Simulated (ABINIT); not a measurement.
# CaF2 (Fluorite) (Fm-3m) in ABINIT: equation of state

How stiff is CaF2 (Fluorite) in PBE, and what volume does it want? The cell is scaled to several volumes.

Everything below comes from runs of ABINIT 10.8.3 (patched build). Logs are shortened: lines on timing, memory, paths and dates and some standing lists are left out, and cuts for length are marked. The log counts tension as positive stress, the text compression.

### 1 Starting point

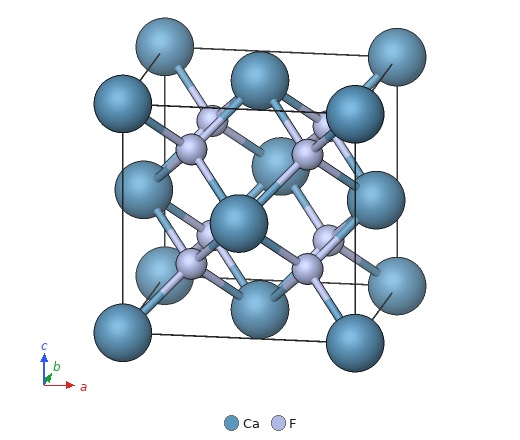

The structure, seen slightly off an axis (calcium blue, fluorine light blue).

### 2 Equation of state, PBE

Input file run.abi:

```
# Datasets: one volume each
ndtset 7
getwfk -1
scalecart1 3*0.9795861087
scalecart2 3*0.9864848297
scalecart3 3*0.9932883884
scalecart4 3*1.0000000000
scalecart5 3*1.0066227096
scalecart6 3*1.0131594038
scalecart7 3*1.0196128224

# Pseudopotentials
pp_dirpath "./"
pseudos "Ca.GGA_PBE-JTH.xml, F.GGA_PBE-JTH.xml"

# Structure
acell 3*1.0 Angstrom
rprim
     0.0000000000     2.7310000000     2.7310000000
     2.7310000000     0.0000000000     2.7310000000
     2.7310000000     2.7310000000     0.0000000000
ntypat 2
znucl 20 9
natom 3
typat 1 2 2
xred
     0.0000000000     0.0000000000     0.0000000000
     0.7500000000     0.7500000000     0.7500000000
     0.2500000000     0.2500000000     0.2500000000

# Plane-wave basis
ecut 23.0
pawecutdg 45.0
pawxcdev 0

# k points
kptopt 1
ngkpt 8 8 8
nshiftk 1
shiftk 0.0 0.0 0.0

# Exchange and correlation
ixc 11

# Bands and occupations
nband 16
occopt 3
tsmear 0.00183747

# SCF cycle
nstep 100
tolvrs 1.0e-9

# Output
iomode 3
prtwf 1
prtden 0
prteig 0
prtebands 0
```

Potentials or basis: JTH PAW PBE v2.0.

Launch:

```sh
abinit run.abi > log 2>&1
```

run.abo:

```text
.Version 10.8.3 of ABINIT
 DATASET    1 : space group Fm -3 m (#225); Bravais cF (face-center cubic)
================================================================================
 Values of the parameters that define the memory need for DATASET  1.
     intxc =       0    ionmov =       0      iscf =      17    lmnmax =      18
     lnmax =       6     mgfft =      32  mpssoang =       3    mqgrid =    3001
     natom =       3  nloc_mem =       2    nspden =       1   nspinor =       1
    nsppol =       1      nsym =      48    n1xccc =       1    ntypat =       2
    occopt =       3   xclevel =       2
       mpw =        1374          nfft =       32768          nkpt =          29
 PAW method is used; the additional fine FFT grid is defined by:
   mgfftf=        45    nfftf =     91125
================================================================================
================================================================================
[... 71 lines left out ...]
 DATASET    7 : space group Fm -3 m (#225); Bravais cF (face-center cubic)
================================================================================
 Values of the parameters that define the memory need for DATASET  7.
     intxc =       0    ionmov =       0      iscf =      17    lmnmax =      18
     lnmax =       6     mgfft =      36  mpssoang =       3    mqgrid =    3001
     natom =       3  nloc_mem =       2    nspden =       1   nspinor =       1
    nsppol =       1      nsym =      48    n1xccc =       1    ntypat =       2
    occopt =       3   xclevel =       2
       mpw =        1545          nfft =       46656          nkpt =          29
 PAW method is used; the additional fine FFT grid is defined by:
   mgfftf=        48    nfftf =    110592
================================================================================
================================================================================

--------------------------------------------------------------------------------
------------- Echo of variables that govern the present computation ------------
--------------------------------------------------------------------------------
 -outvars: echo values of preprocessed input variables --------
            acell      1.8897261259E+00  1.8897261259E+00  1.8897261259E+00 Bohr
              amu      4.00780000E+01  1.89984032E+01
             ecut      2.30000000E+01 Hartree
           getwfk          -1
              ixc          11
           jdtset        1    2    3    4    5    6    7
         kptrlatt        8    0    0      0    8    0      0    0    8
          kptrlen1     5.71963309E+01
          kptrlen2     5.75991352E+01
          kptrlen3     5.79963832E+01
          kptrlen4     5.83882626E+01
          kptrlen5     5.87749511E+01
          kptrlen6     5.91566173E+01
          kptrlen7     5.95334212E+01
            natom           3
            nband          16
           ndtset           7
            ngfft1         32      32      32
            ngfft2         32      32      32
            ngfft3         32      32      32
            ngfft4         32      32      32
            ngfft5         32      32      32
            ngfft6         32      32      32
            ngfft7         36      36      36
          ngfftdg1         45      45      45
          ngfftdg2         45      45      45
          ngfftdg3         45      45      45
          ngfftdg4         48      48      48
          ngfftdg5         48      48      48
          ngfftdg6         48      48      48
          ngfftdg7         48      48      48
             nkpt          29
            nstep         100
             nsym          48
           ntypat           2
           occopt           3
        pawecutdg      4.50000000E+01 Hartree
         pawxcdev           0
           prtden           0
        prtebands           0
           prteig           0
            rprim1     0.0000000000E+00  2.6752496629E+00  2.6752496629E+00
                       2.6752496629E+00  0.0000000000E+00  2.6752496629E+00
                       2.6752496629E+00  2.6752496629E+00  0.0000000000E+00
            rprim2     0.0000000000E+00  2.6940900699E+00  2.6940900699E+00
                       2.6940900699E+00  0.0000000000E+00  2.6940900699E+00
                       2.6940900699E+00  2.6940900699E+00  0.0000000000E+00
            rprim3     0.0000000000E+00  2.7126705887E+00  2.7126705887E+00
[... 27 lines left out ...]
                       1.3563352944E+00  1.3563352944E+00  1.3563352944E+00
           xangst4     0.0000000000E+00  0.0000000000E+00  0.0000000000E+00
                       4.0965000000E+00  4.0965000000E+00  4.0965000000E+00
                       1.3655000000E+00  1.3655000000E+00  1.3655000000E+00
           xangst5     0.0000000000E+00  0.0000000000E+00  0.0000000000E+00
                       4.1236299299E+00  4.1236299299E+00  4.1236299299E+00
                       1.3745433100E+00  1.3745433100E+00  1.3745433100E+00
           xangst6     0.0000000000E+00  0.0000000000E+00  0.0000000000E+00
                       4.1504074977E+00  4.1504074977E+00  4.1504074977E+00
[... 10 lines left out ...]
            xcart3     0.0000000000E+00  0.0000000000E+00  0.0000000000E+00
                       7.6893067237E+00  7.6893067237E+00  7.6893067237E+00
                       2.5631022412E+00  2.5631022412E+00  2.5631022412E+00
            xcart4     0.0000000000E+00  0.0000000000E+00  0.0000000000E+00
                       7.7412630748E+00  7.7412630748E+00  7.7412630748E+00
                       2.5804210249E+00  2.5804210249E+00  2.5804210249E+00
            xcart5     0.0000000000E+00  0.0000000000E+00  0.0000000000E+00
                       7.7925312121E+00  7.7925312121E+00  7.7925312121E+00
                       2.5975104040E+00  2.5975104040E+00  2.5975104040E+00
            xcart6     0.0000000000E+00  0.0000000000E+00  0.0000000000E+00
                       7.8431334815E+00  7.8431334815E+00  7.8431334815E+00
                       2.6143778272E+00  2.6143778272E+00  2.6143778272E+00
            xcart7     0.0000000000E+00  0.0000000000E+00  0.0000000000E+00
                       7.8930910926E+00  7.8930910926E+00  7.8930910926E+00
                       2.6310303642E+00  2.6310303642E+00  2.6310303642E+00
             xred      0.0000000000E+00  0.0000000000E+00  0.0000000000E+00
                       7.5000000000E-01  7.5000000000E-01  7.5000000000E-01
                       2.5000000000E-01  2.5000000000E-01  2.5000000000E-01
            znucl       20.00000    9.00000

================================================================================

 chkinp: Checking input parameters for consistency, jdtset=   1.

 chkinp: Checking input parameters for consistency, jdtset=   2.
[... 40 lines left out ...]
 getcut: wavevector=  0.0000  0.0000  0.0000  ngfft=  45  45  45
         ecut(hartree)=     45.000   => boxcut(ratio)=   2.03799

--- Pseudopotential description ------------------------------------------------
- pspini: atom type   1  psp file is ./Ca.GGA_PBE-JTH.xml
 Pseudopotential format is: paw10
 basis_size (lnmax)=  6 (lmn_size= 18), orbitals=   0   0   1   1   2   2
 Spheres core radius: rc_sph= 1.91415326
 Shapefunction is SIN type: shapef(r)=[sin(pi*r/rshp)/(pi*r/rshp)]**2
 Radius for shape functions =  1.70813664
 Compensation charge density is not taken into account in XC energy/potential

- pspini: atom type   2  psp file is ./F.GGA_PBE-JTH.xml
 Pseudopotential format is: paw10
 basis_size (lnmax)=  4 (lmn_size=  8), orbitals=   0   0   1   1
 Spheres core radius: rc_sph= 1.40288605
 Shapefunction is SIN type: shapef(r)=[sin(pi*r/rshp)/(pi*r/rshp)]**2
 Radius for shape functions =  1.20455331
 Compensation charge density is not taken into account in XC energy/potential

   6.63721049E+02                                ecore*ucvol(ha*bohr**3)
--------------------------------------------------------------------------------

================================================================================

--- !BeginCycle
iteration_state: {dtset: 1, }
solver: {iscf: 17, nstep: 100, nline: 4, wfoptalg: 10, }
tolerances: {tolvrs: 1.00E-09, }
...
[... 1138 lines left out ...]
 getcut: wavevector=  0.0000  0.0000  0.0000  ngfft=  36  36  36
         ecut(hartree)=     23.000   => boxcut(ratio)=   2.24080

 getcut : COMMENT -
  Note that boxcut > 2.2 ; recall that boxcut=Gcut(box)/Gcut(sphere) = 2
  is sufficient for exact treatment of convolution.
  Such a large boxcut is a waste : you could raise ecut
  e.g. ecut=   28.871746 Hartrees makes boxcut=2

 Fine grid specifications (used for densities):

 getcut: wavevector=  0.0000  0.0000  0.0000  ngfft=  48  48  48
         ecut(hartree)=     45.000   => boxcut(ratio)=   2.13599
--------------------------------------------------------------------------------
[... 154 lines left out ...]
-Cartesian components of stress tensor (GPa)         [Pressure= -2.4786E+00 GPa]
- sigma(1 1)=  2.47857334E+00  sigma(3 2)=  0.00000000E+00
- sigma(2 2)=  2.47857334E+00  sigma(3 1)=  0.00000000E+00
- sigma(3 3)=  2.47857334E+00  sigma(2 1)=  0.00000000E+00

== END DATASET(S) ==============================================================
================================================================================

 -outvars: echo values of variables after computation  --------
            acell      1.8897261259E+00  1.8897261259E+00  1.8897261259E+00 Bohr
           etotal1    -8.6088307910E+01
           etotal2    -8.6089653165E+01
           etotal3    -8.6090590383E+01
           etotal4    -8.6091146803E+01
           etotal5    -8.6091393493E+01
           etotal6    -8.6091350915E+01
           etotal7    -8.6091045344E+01
            fcart1    -1.3870263953E-31 -1.3870263953E-31  1.2483237557E-30
                      -4.7158897439E-30  1.1096211162E-30  1.6644316743E-30
                       4.8545923834E-30 -9.7091847668E-31 -2.9127554300E-30
            fcart2    -3.7876481298E-31  1.0329949445E-31  1.7216582408E-31
                       3.4433164816E-32  1.0329949445E-31 -2.4103215371E-31
                       3.4433164816E-31 -2.0659898890E-31  6.8866329633E-32
            fcart3    -0.0000000000E+00 -0.0000000000E+00 -0.0000000000E+00
                      -0.0000000000E+00 -0.0000000000E+00 -0.0000000000E+00
                      -0.0000000000E+00 -0.0000000000E+00 -0.0000000000E+00
            fcart4    -1.0190338419E-31 -3.3967794730E-32  1.0190338419E-31
[... 52 lines left out ...]
           xangst3     0.0000000000E+00  0.0000000000E+00  0.0000000000E+00
                       4.0690058831E+00  4.0690058831E+00  4.0690058831E+00
                       1.3563352944E+00  1.3563352944E+00  1.3563352944E+00
           xangst4     0.0000000000E+00  0.0000000000E+00  0.0000000000E+00
                       4.0965000000E+00  4.0965000000E+00  4.0965000000E+00
                       1.3655000000E+00  1.3655000000E+00  1.3655000000E+00
           xangst5     0.0000000000E+00  0.0000000000E+00  0.0000000000E+00
                       4.1236299299E+00  4.1236299299E+00  4.1236299299E+00
                       1.3745433100E+00  1.3745433100E+00  1.3745433100E+00
           xangst6     0.0000000000E+00  0.0000000000E+00  0.0000000000E+00
                       4.1504074977E+00  4.1504074977E+00  4.1504074977E+00
                       1.3834691659E+00  1.3834691659E+00  1.3834691659E+00
           xangst7     0.0000000000E+00  0.0000000000E+00  0.0000000000E+00
                       4.1768439270E+00  4.1768439270E+00  4.1768439270E+00
                       1.3922813090E+00  1.3922813090E+00  1.3922813090E+00
             xred      0.0000000000E+00  0.0000000000E+00  0.0000000000E+00
                       7.5000000000E-01  7.5000000000E-01  7.5000000000E-01
                       2.5000000000E-01  2.5000000000E-01  2.5000000000E-01
 Calculation completed.
```

Run time: 2.1 min. Hardware: 1 thread of Arm Neoverse V2, shared host; peak memory 0.16 GiB.

What came out:

```
Equilibrium volume                      : 13.94 Å³/atom
Bulk modulus                            : 76 GPa
Pressure derivative of the bulk modulus : 5.2 (rough: it moves with the points fitted)
```

Energy against volume, from the lowest point:
```tsv
volume (Å³/atom)	energy (meV/atom)
12.764	27.99
13.036	15.79
13.308	7.28
13.579	2.24
13.851	0.00
14.122	0.39
14.394	3.16
```

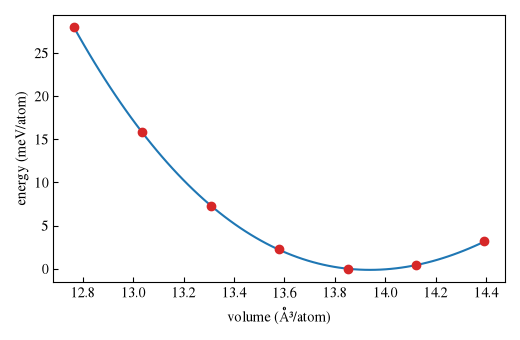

E(V) and its fit.

Caveat: pressures at fixed basis lie under the slope of the energies.
